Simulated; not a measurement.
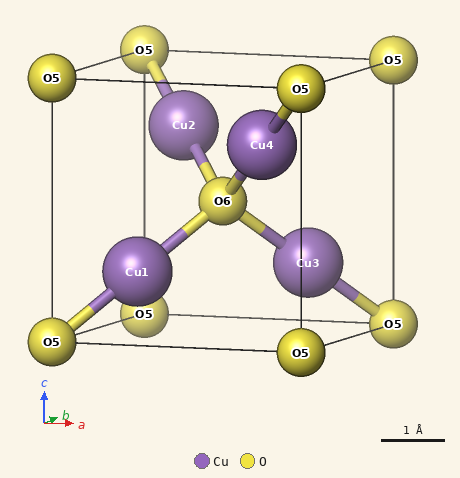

The starting point is crystalline Cu$_{2}$O (built on the measured structure type) at its r2SCAN-relaxed geometry. The picture is a ball-and-stick view of the cell of the calculation, seen slightly off an axis.

Theory: DFT, r2SCAN, plane waves, PAW. Set-up: plane-wave cutoff 500 eV; k-point mesh 6 × 6 × 6; occupations fixed; no spin polarisation.

Change: The cell is strained by +5.8 % along a and none across it (volume +5.8 %). The atoms were relaxed with r2SCAN under that strain, and this is a single point on that geometry.

### What does the calculation give for the changed structure?

The energy rises by 17.5 meV per atom. Pressure: 0.0 GPa before, −6.4 GPa after. The principal stresses (compression positive) are −7.3 GPa along a and −6.0 GPa across it. All forces vanish by symmetry. Near-neighbour distances before and after: Cu–O 1.839 → 1.875 Å. The space group (tolerance 0.01 Å) goes from Pn-3m (No. 224) to P4_2/nnm (No. 134).

The changed structure in the same view:

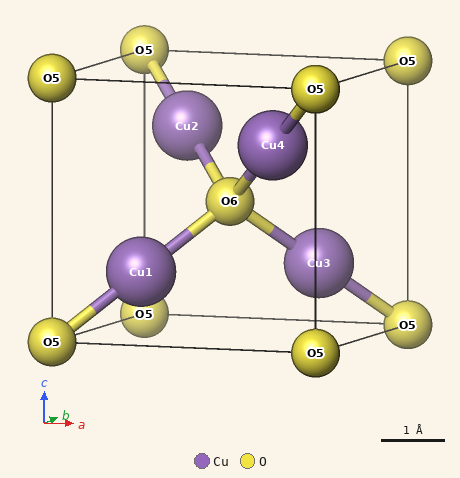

Time and hardware: of two timed runs behind this (r2SCAN single point; inputs of 6 atoms), the shorter needed 3.6 s of wall time and the longer 8 s, on 4 threads of Arm Neoverse V1. The hosts were shared, so the times are rough. The program was a development build.
